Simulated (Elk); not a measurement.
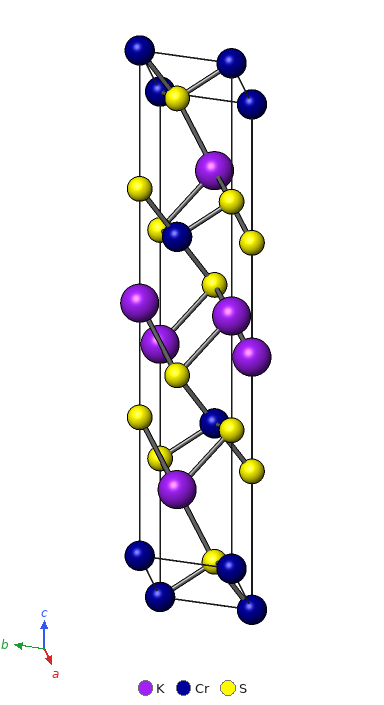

An orthographic ball-and-stick view of the structure, from a general direction. Thin lines show the conventional unit cell, with boundary atoms drawn in all their periodic places.

The box has a = 3.70 Å, b = 3.70 Å, c = 21.53 Å, α = 90.00°, β = 90.00°, γ = 120.00°.

Bonding distances used: Cr–S up to 3.14 Å, K–S up to 3.96 Å (cut-off distances).

### Which compound is drawn?

KCrS$_{2}$. The cell holds 3 K, 3 Cr, 6 S, counting shared atoms by their share.

### Which Bravais lattice does it have?

Rhombohedral (trigonal R) lattice; the crystal system is trigonal.

### What space-group symmetry does the structure have?

R-3m (No. 166), with K on 3b, Cr on 3a and S on 6c.

### How far does the bonding extend?

With all bonds counted the structure is a three-dimensional framework. Leaving out the bonds to K, what remains is CrS2 layers parallel to (001).

Starting structure: a structure listed in the Materials Project. The cell was then strained or its atoms displaced on purpose. A calculation with Elk used it as input.

The Elk run behind this (4 atoms in its input) took 18 min of wall time on one thread (processor not recorded).
